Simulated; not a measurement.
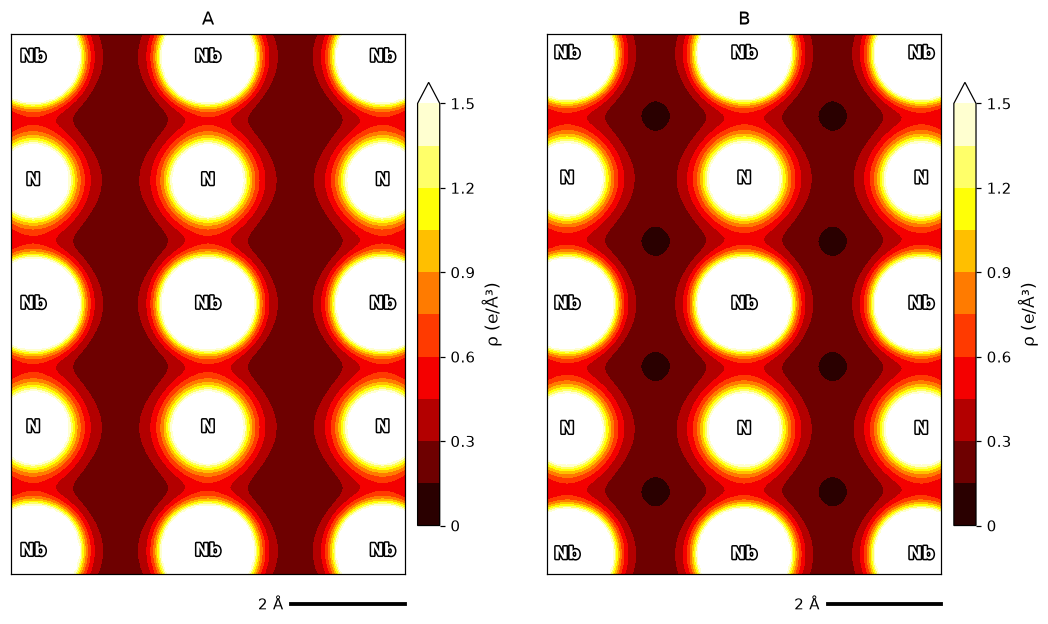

NbN. The valence electron density of two cells that differ in size, on the (011̄) plane of each (indices in the axes of the calculation cell), at one length scale and on one colour scale: B has 10.8 Å³ an atom and A 10.4.

All numbers below come from DFT, LDA, PAW with the program's default frozen-core files, scalar-relativistic.

Core electrons are frozen (PAW), and the valence fields are smoothed inside the atomic spheres.

Question: What changes from the larger cell to the smaller?

Answer: From the larger cell to the smaller, the shortest Nb–N contact goes from 2.21 to 2.18 Å, and the density at its midpoint from 0.54 to 0.58 e/Å³; the pressure goes from −14 to −0.9 GPa.

Run times: of two timed runs behind this (inputs of 2 atoms), the shorter took 6.1 s of wall time and the longer 6.4 s, on one thread of Arm Neoverse N1. The hosts were shared with other jobs. The program was a development build.
